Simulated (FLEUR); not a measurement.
System: HfO₂, space group P4_2/nmc (No. 137), 6 atoms in the cell.

Space group P4_2/nmc:1 (No. 137). a = 3.558 Å, b = 3.558 Å, c = 5.172 Å, α = 90.00°, β = 90.00°, γ = 90.00°
```
atom  site  symmetry       x       y       z
  Hf    2a      -4m2  0.0000  0.0000  0.0000
   O    4d      2mm.  0.0000  0.5000  0.1972
```

FLEUR MaX-R8.1 (later development tree); PBEsol, all-electron, no spin polarisation, no spin-orbit coupling, 8×8×5 k mesh, Fermi-Dirac smearing of 0.05 eV.

What will the band structure look like? The path is Γ–X–M–Γ–Z–R–A–Z|X–R|M–A.

The bands leave a gap. The gap along this path is 4.64 eV and indirect, from the valence-band top at Z to the conduction-band bottom at Γ; the smallest direct gap is 4.71 eV, at Γ. At A the top valence band lies only 0.01 eV lower. Two bands meet at the valence-band top at Z: it is doubly degenerate (spin aside). The top valence band spans 1.0 eV and the lowest conduction band 1.3 eV. The direct gaps are 6.22 eV at M, 6.17 eV at R and 5.22 eV at X.

Spin-orbit coupling is left out, which matters for Hf. LDA, GGA and most meta-GGA functionals understate gaps. The usual form of HfO2 is monoclinic.

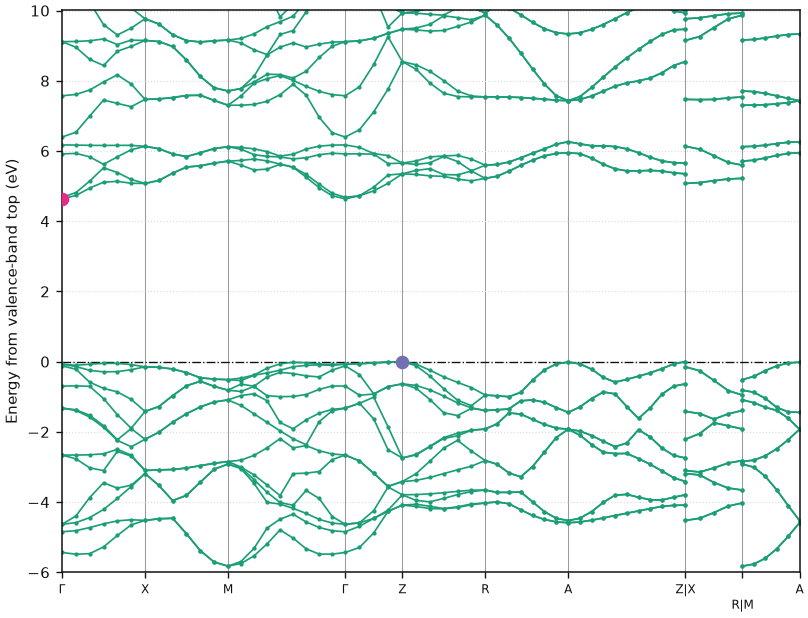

Band structure. Energies are counted from the top of the valence band.

The PBEsol band structure behind this (6 atoms in its input) took 5.7 min of wall time on 4 MPI ranks of Intel Xeon at 2.5 GHz (Skylake/Cascade Lake). Command: `inpgen -f crystal.txt -profile fastHighL; mpirun -n 4 fleur_MPI -pe_per_kpt 1; mpirun -n 4 fleur_MPI -pe_per_kpt 1 (bands)`. The host was shared with other jobs.
